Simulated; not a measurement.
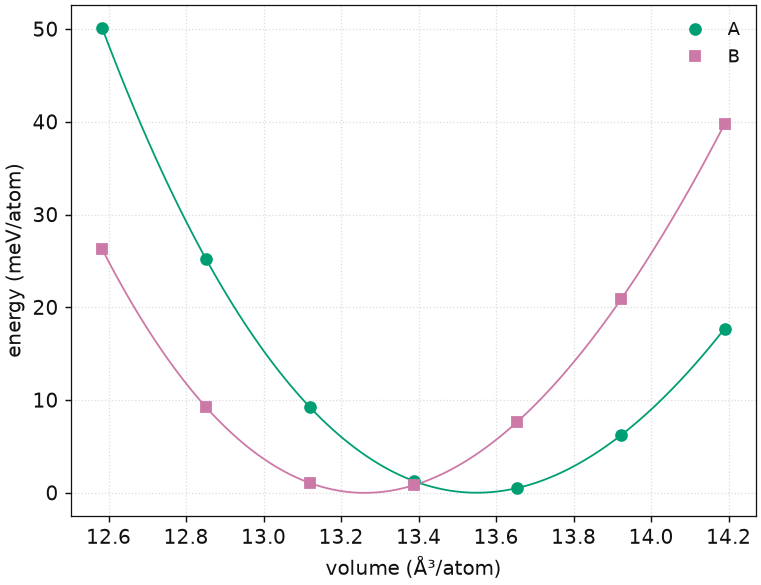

The figure compares two calculations of the energy against volume, each curve from its own zero. The first is for AlRu, space group Pm-3m (No. 221).

The cell holds 2 atoms.

Computed with an electronic-structure code: plane-wave DFT, no spin polarisation; energies at scaled volumes of the given cell, shape and fractions fixed, counted from the fit's minimum, third-order Birch-Murnaghan fit. Level: r2SCAN.

k mesh 9×9×9; occupations Fermi–Dirac; smearing width 0.05 eV; potentials built-in PAW; wave cutoff 500 eV; density cutoff 2000 eV.

In the second, the level changes from r2SCAN to PBE. The second calculation uses wave cutoff 420.0 eV.

Which of A and B is the second calculation, and what did the change do?

A. The equilibrium volume rises from 13.26 to 13.55 Å³/atom (+2.2 %) and the bulk modulus falls from 221 to 204 GPa (−7.7 %).

V0 and the bulk modulus come from third-order Birch–Murnaghan fits.

Cost: 16 timed runs behind this (inputs of 2 atoms) took 0.54 to 10 s of wall time each (median 1.3 s), on 2 threads of Arm Neoverse V1. The hosts were shared, so the times are rough. The program was a development build.
